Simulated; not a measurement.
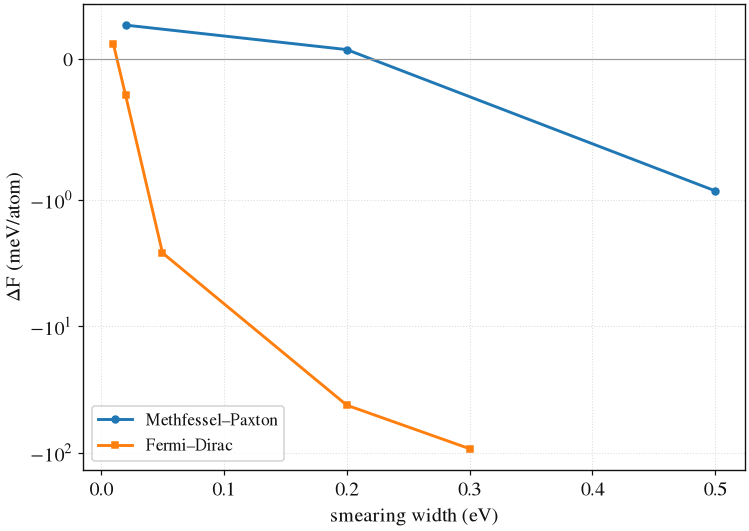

Free energy against smearing width for several smearing schemes.
System: Mo2N (I4_1/amd, 6 atoms in the cell).
Method: DFT PBE, scalar-relativistic, plane waves, PAW; cutoff 420 eV, 12×12×12 k-mesh.
ΔF is counted from the tetrahedron result.

Q: Which schemes tolerate a large width?

A: Methfessel–Paxton smearing: within 1 meV/atom of zero at 0.5 eV. Fermi–Dirac smearing: −93 meV/atom at 0.3 eV. Plain smearing lowers the free energy by a term of second order in the width; Methfessel–Paxton and cold smearing are built to cancel that term.

Run times: 9 timed runs behind this (PBE single point; inputs of 6 atoms) needed 25 to 31 s of wall time each (median 27 s), on one thread of Arm Neoverse V1. The hosts were shared, and the program was a development build.
